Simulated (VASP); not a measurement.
Band-structure calculation, with input and output: AgCl

- system: AgCl (I4/mmm, 2 atoms in the cell)
- method: DFT, r2SCAN, plane waves, PAW (VASP 6.6.1)

The structure derives from an entry of the Crystallography Open Database. The geometry comes from this level: r2SCAN (a point of a series of strains). It belongs to a series of runs on one base structure; here: uniaxial_x strain +3.8%.

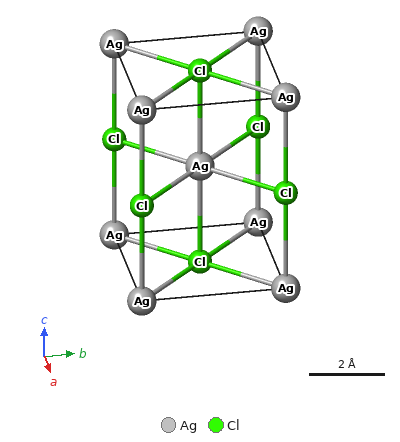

The input geometry (ball-and-stick view of the cell 2 times as large as that of the calculation, set on its symmetry axes, seen at an oblique angle). An atom can appear more than once, as a periodic image.

### Results in brief

- outcome: converged
- space group (tolerance 0.01 Å): I4/mmm (139)
- electrons treated: 18
- free energy: −28.6317 eV
- Fermi energy: 3.268 eV
- band gap: 1.32 eV
- pressure: −1.70 GPa
- largest force (length of the vector): under 0.001 eV/Å
- hardware: 1 CPU thread, shared host
- wall time: 2.2 min
- peak memory: 0.2 GiB

### INCAR
```
ENCUT = 520.000000
SIGMA = 0.010000
EDIFF = 1.00e-07
ALGO = Normal
METAGGA = R2SCAN
PREC = Accurate
IBRION = -1
ISIF = 2
ISMEAR = 0
NBANDS = 16
NELM = 120
NSW = 0
LASPH = .TRUE.
LCHARG = .FALSE.
LWAVE = .FALSE.
LREAL = .FALSE.
```

### KPOINTS
```
KPOINTS created by Atomic Simulation Environment
0
Gamma
8 8 8
0 0 0
```

### KPOINTS_OPT
```
special points
8
Reciprocal
0.0000000000 0.0000000000 0.0000000000 1
0.5000000000 0.0000000000 0.5000000000 1
0.6250000000 0.2500000000 0.6250000000 1
0.3750000000 0.3750000000 0.7500000000 1
0.5000000000 0.5000000000 0.5000000000 1
0.5000000000 0.2500000000 0.7500000000 1
0.0375000000 0.0375000000 0.0750000000 1
0.0000000000 0.0000000000 0.5000000000 1
```

### POSCAR
```
Ag Cl
 1.0000000000000000
     0.0000000000000000    2.7731725637000002    2.7731725637000002
     2.8782758037999998    0.0000000000000000    2.7731725637000002
     2.8782758037999998    2.7731725637000002    0.0000000000000000
 Ag  Cl
   1   1
Cartesian
  0.0000000000000000  0.0000000000000000  0.0000000000000000
  2.8782758037999994  2.7731725637000002  2.7731725637000002
```

Launch command:
```bash
mpirun -np 1 vasp_std
```

### OSZICAR
```
N       E                     dE             d eps       ncg     rms          rms(c)
DAV:   1     0.764628715934E+02    0.76463E+02   -0.87325E+03  1888   0.103E+03
DAV:   2    -0.296912313609E+02   -0.10615E+03   -0.97188E+02  2344   0.227E+02
DAV:   3    -0.336892705605E+02   -0.39980E+01   -0.39890E+01  2432   0.460E+01
DAV:   4    -0.337190632508E+02   -0.29793E-01   -0.29791E-01  2360   0.422E+00
DAV:   5    -0.337195203212E+02   -0.45707E-03   -0.45707E-03  2400   0.525E-01    0.591E+00
DAV:   6    -0.287023476645E+02    0.50172E+01   -0.36513E+00  1912   0.201E+01    0.587E+00
DAV:   7    -0.286431461924E+02    0.59201E-01   -0.16786E-01  2280   0.405E+00    0.381E+00
DAV:   8    -0.286302862109E+02    0.12860E-01   -0.11701E-01  2120   0.383E+00    0.798E-01
DAV:   9    -0.286324403809E+02   -0.21542E-02   -0.60402E-03  2488   0.735E-01    0.393E-01
DAV:  10    -0.286317276299E+02    0.71275E-03   -0.19651E-03  2312   0.485E-01    0.107E-01
DAV:  11    -0.286317618790E+02   -0.34249E-04   -0.55925E-04  2392   0.190E-01    0.559E-02
DAV:  12    -0.286317478758E+02    0.14003E-04   -0.35029E-05  2376   0.691E-02    0.251E-02
DAV:  13    -0.286317475461E+02    0.32971E-06   -0.18270E-05  2272   0.455E-02    0.159E-03
DAV:  14    -0.286317478095E+02   -0.26344E-06   -0.35459E-07  2408   0.537E-03    0.178E-03
DAV:  15    -0.286317477513E+02    0.58196E-07   -0.55406E-08  1304   0.266E-03
   1 F= -.28631748E+02 E0= -.28631748E+02  d E =-.465757E-31
       N       E                     dE             ncg
DAV:   1     0.258179172011E+04   -0.33019E+04      264
DAV:   2     0.176283072278E+04   -0.81896E+03      328
DAV:   3     0.173770803155E+04   -0.25123E+02      336
DAV:   4     0.173752844599E+04   -0.17959E+00      336
DAV:   5     0.173752532490E+04   -0.31211E-02      336
DAV:   6     0.173752525362E+04   -0.71280E-04      320
DAV:   7     0.173752525176E+04   -0.18601E-05      336
DAV:   8     0.173752525172E+04   -0.45621E-07      288
```

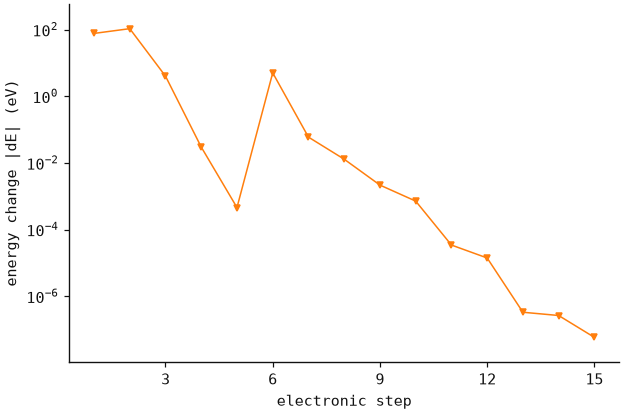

Convergence of the self-consistent field: energy change |dE| against the electronic step. It takes 15 electronic steps. The density is held fixed in the first few steps, and dE rises again when its update begins.

### Parts of OUTCAR
```
k-points           NKPTS =     59   k-points in BZ     NKDIM =     59   number of bands    NBANDS=     16

   NELECT =      18.0000    total number of electrons

   dimension x,y,z NGX =    30 NGY =   30 NGZ =   30
   dimension x,y,z NGXF=    60 NGYF=   60 NGZF=   60

  energy-cutoff  :      520.00
  volume of cell :       44.27
      direct lattice vectors                 reciprocal lattice vectors
     0.000000000  2.773172564  2.773172564    -0.173715111  0.180298913  0.180298913
     2.878275804  0.000000000  2.773172564     0.173715111 -0.180298913  0.180298913
     2.878275804  2.773172564  0.000000000     0.173715111  0.180298913 -0.180298913

 k-points in reciprocal lattice and weights: KPOINTS created by Atomic Simulation Env
   0.00000000  0.00000000  0.00000000       0.002
   0.12500000  0.00000000  0.00000000       0.016
   0.25000000  0.00000000  0.00000000       0.016
   0.37500000  0.00000000  0.00000000       0.016
   0.50000000  0.00000000  0.00000000       0.008
   0.12500000  0.12500000  0.00000000       0.008
   0.25000000  0.12500000  0.00000000       0.031
   0.37500000  0.12500000  0.00000000       0.031
   0.50000000  0.12500000  0.00000000       0.031
  -0.37500000  0.12500000 -0.00000000       0.031
  -0.25000000  0.12500000 -0.00000000       0.031
  -0.12500000  0.12500000  0.00000000       0.016
   0.25000000  0.25000000  0.00000000       0.008
   0.37500000  0.25000000  0.00000000       0.031
   0.50000000  0.25000000  0.00000000       0.031
  -0.37500000  0.25000000  0.00000000       0.031
  -0.25000000  0.25000000  0.00000000       0.016
   0.37500000  0.37500000  0.00000000       0.008
   0.50000000  0.37500000 -0.00000000       0.031
  -0.37500000  0.37500000 -0.00000000       0.016
   0.50000000  0.50000000  0.00000000       0.004
   0.00000000  0.12500000  0.12500000       0.004
   0.25000000  0.12500000  0.12500000       0.008
   0.37500000  0.12500000  0.12500000       0.016
   0.50000000  0.12500000  0.12500000       0.016
  -0.37500000  0.12500000  0.12500000       0.016
  -0.25000000  0.12500000  0.12500000       0.016
  -0.12500000  0.12500000  0.12500000       0.016
   0.37500000  0.25000000  0.12500000       0.016
   0.50000000  0.25000000  0.12500000       0.031
  -0.37500000  0.25000000  0.12500000       0.031
  -0.25000000  0.25000000  0.12500000       0.031
  -0.12500000  0.25000000  0.12500000       0.016
   0.25000000  0.37500000  0.12500000       0.016
   0.50000000  0.37500000  0.12500000       0.016
  -0.37500000  0.37500000  0.12500000       0.031
  -0.25000000  0.37500000  0.12500000       0.016
   0.25000000  0.50000000  0.12500000       0.031
   0.37500000  0.50000000  0.12500000       0.016
  -0.37500000  0.50000000  0.12500000       0.008
   0.25000000 -0.37500000  0.12500000       0.016
   0.37500000 -0.37500000  0.12500000       0.031
   0.50000000 -0.37500000  0.12500000       0.008
   0.37500000 -0.25000000  0.12500000       0.016
   0.00000000  0.25000000  0.25000000       0.004
   0.50000000  0.25000000  0.25000000       0.008
  -0.37500000  0.25000000  0.25000000       0.016
  -0.25000000  0.25000000  0.25000000       0.016
  -0.12500000  0.25000000  0.25000000       0.016
  -0.37500000  0.37500000  0.25000000       0.016
  -0.25000000  0.37500000  0.25000000       0.031
  -0.12500000  0.37500000  0.25000000       0.016
  -0.25000000  0.50000000  0.25000000       0.008
   0.50000000 -0.25000000  0.25000000       0.004
   0.00000000  0.37500000  0.37500000       0.004
  -0.25000000  0.37500000  0.37500000       0.008
  -0.12500000  0.37500000  0.37500000       0.016
  -0.12500000  0.50000000  0.37500000       0.008
   0.00000000  0.50000000  0.50000000       0.002

 E-fermi :   3.2678

 k-point     1 :       0.0000    0.0000    0.0000
  band No.  band energies     occupation
      1     -12.5000      2.00000
      2       0.7285      2.00000
      3       0.7420      2.00000
      4       0.7420      2.00000
      5       0.8032      2.00000
      6       0.8032      2.00000
      7       0.8266      2.00000
      8       0.8271      2.00000
      9       0.8487      2.00000
     10       4.5049      0.00000
     11      14.3565      0.00000
     12      14.4640      0.00000
     13      14.4640      0.00000
     14      15.8691      0.00000
     15      16.4944      0.00000
     16      17.0779      0.00000

 k-point     2 :       0.1250    0.0000    0.0000
  band No.  band energies     occupation
      1     -12.4461      2.00000
      2       0.0094      2.00000
      3       0.0488      2.00000
      4       0.1478      2.00000
      5       0.8115      2.00000
      6       0.8462      2.00000
      7       1.0365      2.00000
      8       1.5634      2.00000
      9       1.5949      2.00000
     10       5.1696      0.00000
     11      13.0364      0.00000
     12      14.0001      0.00000
     13      14.2673      0.00000
     14      15.5125      0.00000
     15      15.8588      0.00000
     16      16.3989      0.00000

 k-point     3 :       0.2500    0.0000    0.0000
  band No.  band energies     occupation
      1     -12.3113      2.00000
      2      -0.9576      2.00000
      3      -0.5277      2.00000
      4      -0.4175      2.00000
      5       0.9355      2.00000
      6       0.9485      2.00000
      7       1.1919      2.00000
      8       2.2528      2.00000
      9       2.3701      2.00000
     10       6.4666      0.00000
     11      11.3637      0.00000
     12      12.7063      0.00000
     13      13.1013      0.00000
     14      15.8325      0.00000
     15      15.9240      0.00000
     16      16.2607      0.00000

 k-point     4 :       0.3750    0.0000    0.0000
  band No.  band energies     occupation
      1     -12.1691      2.00000
      2      -1.7001      2.00000
      3      -0.8942      2.00000
      4      -0.7733      2.00000
      5       1.0538      2.00000
      6       1.0641      2.00000
      7       1.3443      2.00000
      8       2.7593      2.00000
      9       2.9608      2.00000
     10       7.5319      0.00000
     11      10.3023      0.00000
     12      11.6422      0.00000
     13      12.0062      0.00000
     14      16.3802      0.00000
     15      16.7645      0.00000
     16      16.9645      0.00000

 k-point     5 :       0.5000    0.0000    0.0000
  band No.  band energies     occupation
      1     -12.1078      2.00000
      2      -1.9732      2.00000
      3      -1.0198      2.00000
      4      -0.8954      2.00000
      5       1.0983      2.00000
      6       1.1188      2.00000
      7       1.4146      2.00000
      8       2.9499      2.00000
      9       3.1890      2.00000
     10       7.8636      0.00000
     11      10.0396      0.00000
     12      11.2385      0.00000
     13      11.5939      0.00000
     14      16.9924      0.00000
     15      17.3459      0.00000
     16      17.5796      0.00000

 [... the levels of 53 k-points are left out ...]

 k-point    59 :       0.0000    0.5000    0.5000
  band No.  band energies     occupation
      1     -12.1161      2.00000
      2      -1.0779      2.00000
      3       0.1226      2.00000
      4       0.1226      2.00000
      5       0.4652      2.00000
      6       0.9701      2.00000
      7       1.2108      2.00000
      8       1.2108      2.00000
      9       1.2894      2.00000
     10       6.0860      0.00000
     11      11.6200      0.00000
     12      11.9232      0.00000
     13      15.3999      0.00000
     14      15.3999      0.00000
     15      18.8650      0.00000
     16      18.8650      0.00000

  Total       -0.5962198     -0.4082920     -0.4082920      0.0000000      0.0000000     -0.0000000
  in kB      -21.5774814    -14.7762868    -14.7762868      0.0000000      0.0000000     -0.0000000
  external PRESSURE =     -17.0433517 kB  Pullay stress =       0.0000000 kB

 POSITION                                       TOTAL-FORCE (eV/Angst)
 -----------------------------------------------------------------------------------
      0.00000      0.00000      0.00000         0.000000     -0.000000     -0.000000
      2.87828      2.77317      2.77317         0.000000      0.000000      0.000000
 -----------------------------------------------------------------------------------
    total drift:                               -0.000000      0.000000      0.000000

  FREE ENERGIE OF THE ION-ELECTRON SYSTEM (eV)
  ---------------------------------------------------
  free  energy   TOTEN  =       -28.6317477513 eV

  energy  without entropy=      -28.6317477513  energy(sigma->0) =      -28.63174775
```

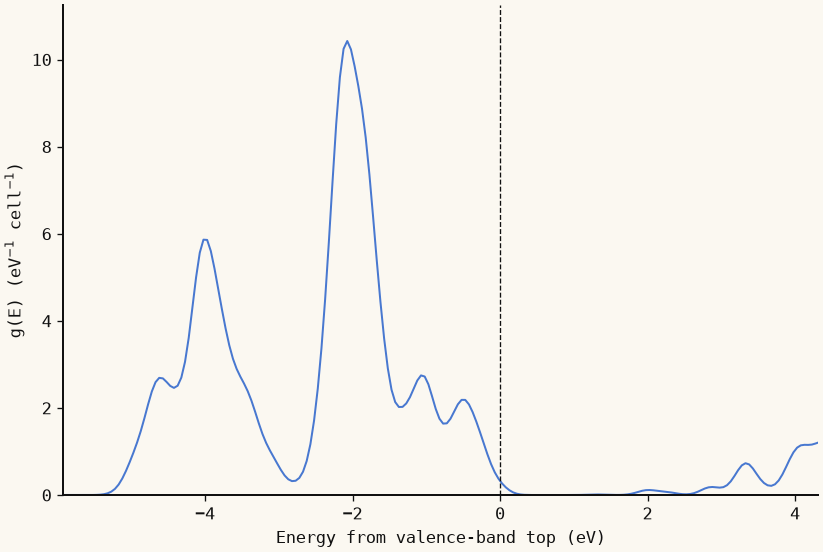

Density of states (the curve is built from the levels of the k mesh with Gaussians 0.3 eV wide, which also blur the band edges), with energies from the valence-band top. There is a gap of 1.32 eV on the k-point mesh. Small ripples come from the finite k-point mesh.

Hardware: one MPI rank of Intel Xeon Platinum 8488C. The machine was shared with other jobs.
